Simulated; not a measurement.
# TiH2: what the electrons do

Space group I4/mmm.

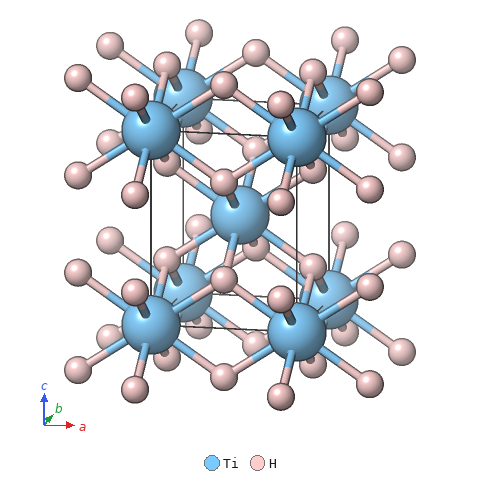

The conventional cell.

```xyz
6
Lattice="3.1930 0.0000 0.0000 0.0000 3.1930 0.0000 0.0000 0.0000 4.2670" Properties=species:S:1:pos:R:3 pbc="T T T"
Ti    0.0000    0.0000    0.0000
Ti    1.5965    1.5965    2.1335
H     0.0000    1.5965    1.0668
H     1.5965    0.0000    3.2003
H     1.5965    0.0000    1.0668
H     0.0000    1.5965    3.2003
```

All numbers below come from an electronic-structure code, DFT PBE, scalar-relativistic, plane waves, PAW.

Core electrons are frozen (PAW), so the maps are meaningful between the atoms, not at the nuclei.

### 1. Bonding charge

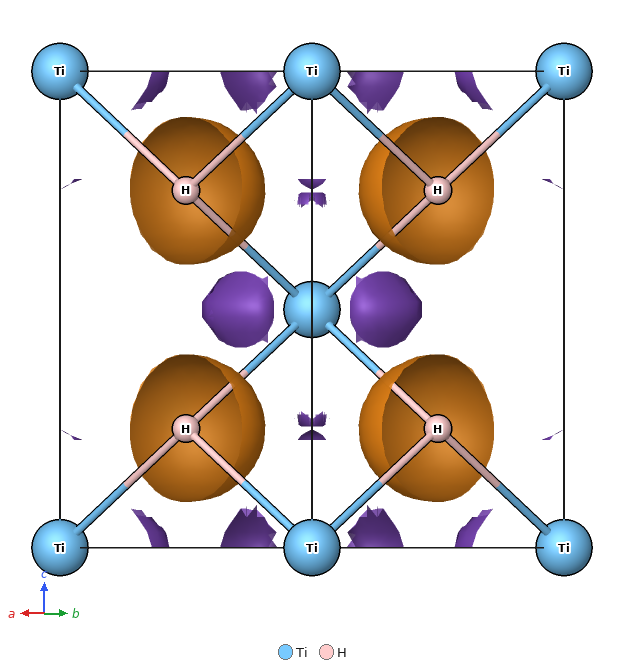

Bonding charge density, ρ(crystal) − Σ ρ(neutral atoms): orange surfaces at +0.04 and purple ones at −0.04 e/Å³, in the conventional cell seen along [110] (the regions close to the nuclei are left out). Cores are masked to 1.0 Å (Ti) and 0.4 Å (H).

Read the map: where is density gained and where lost?

H–Ti (1.92 Å): Δρ is −0.02 e/Å³ at the midpoint (inside or at the edge of a masked core, so read it with care).
Ti–Ti (3.11 Å): Δρ is about zero at the midpoint.
Over the whole cell, outside the masked cores, the largest gain lies at the edge of the masked core of H, and the largest loss lies at the edge of the masked core of Ti.
The rearranged charge, half the integral of |Δρ|, is about 0.13 e an atom.
Bader charges: Ti +1.40 and H −0.70 e.

### 2. One group of states

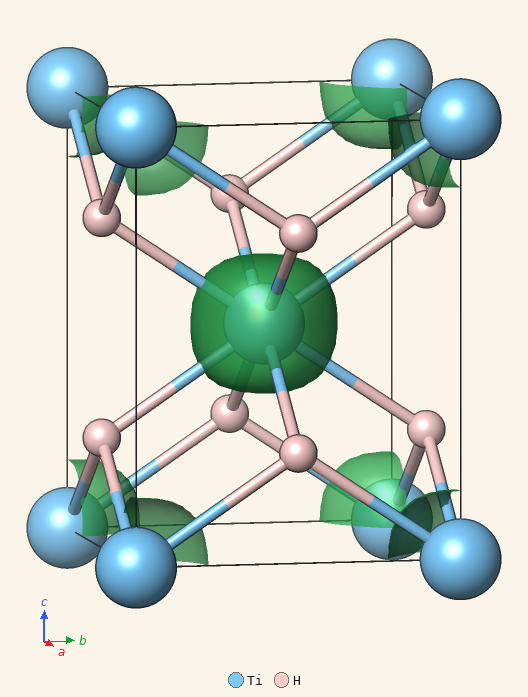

Density of the Kohn–Sham states from −0.25 to +0.25 eV about the Fermi level (the states at the Fermi level), scaled to one electron a cell: green surface at 0.15 1/Å³, in the conventional cell seen slightly off an axis.

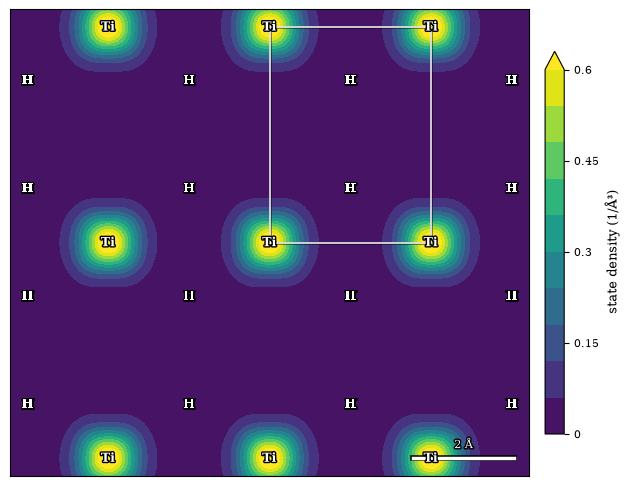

The same field as a map on the (100) plane of the conventional cell.

Describe these states.

Löwdin projections on the PAW files' atomic orbitals give Ti 3d (over 95 %). In space (atomic cells sized by Bader volumes) the density divides as Ti about 80 % and H about 20 %. The two measures disagree here: the projection uses a minimal set of atomic orbitals, while the spatial cells share out diffuse density by volume.

### 3. Doping

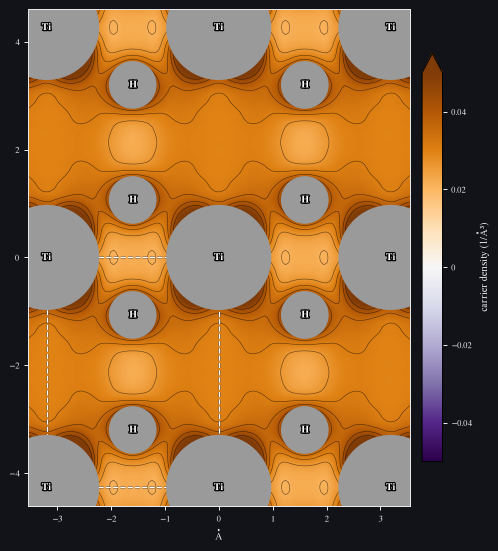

Where the hole sits when 0.5 electron is taken from the 3-atom cell of the calculation (uniform compensating background, atoms fixed); the change of density for each carrier, counted positive where the carrier is: a map on the (100) plane of the conventional cell, with grey discs over the atomic cores. Cores are masked to 1.0 Å (Ti) and 0.4 Å (H).

Describe the change of density.

Summed over atomic cells sized by the Bader volumes, the hole divides as Ti about 55 % and H about 45 %; the most favoured element is Ti, which fills 45 % of the volume.
Over the whole cell, outside the cores, it is densest at the edge of the masked core of Ti.
The counter-flow of charge adds up to under 0.1 e for each carrier.
These are shares of the net change, screening included; the states that take the carrier can be more concentrated.
This is very heavy doping, far beyond the dilute limit.

### 4. Change of volume

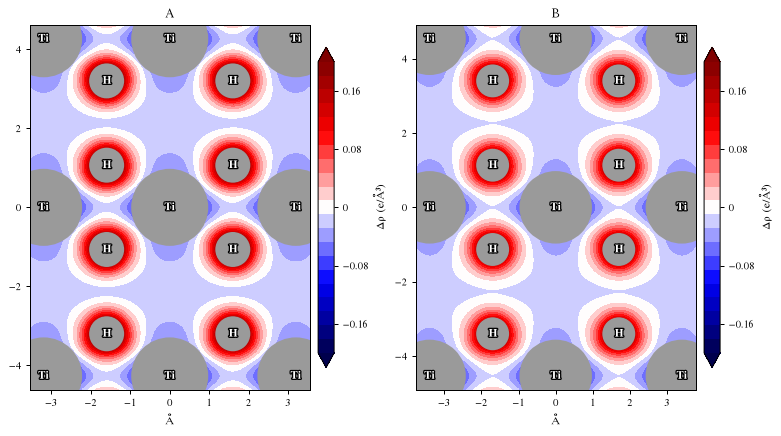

TiH2: deformation density on the (100) plane of the conventional cell at two volumes, with the same fractional coordinates and one colour scale. Grey discs cover the cores.

How do the two volumes compare, and how does the bonding charge respond?

B is the larger cell: B has 120 % of the volume of A.
The pressure is −1 GPa in A and −18 GPa in B.
Bader charges in A: Ti +1.40 and H −0.70 e; in B: Ti +1.43 and H −0.72 e.
The rearranged charge is 0.13 e an atom in A and 0.13 e in B.

### 5. Putting it together

Charge passes from Ti (Pauling electronegativity 1.54) to H (2.20), the direction that the scale predicts. The two pressures give a mean stiffness −ΔP/Δln V of about 95 GPa over this range, with the atoms held at their fractional positions.

Time and hardware: 4 timed runs behind this (inputs of 3 atoms) needed 7.2 to 28 s of wall time each, on one thread of Arm Neoverse N1. Launch command: `dft run input.yaml --threads 1 --pin off --max-ram 2560MiB --backend cpu --events-out ev --progress --plain --runs-dir out`. The hosts were shared, and the program was a development build.
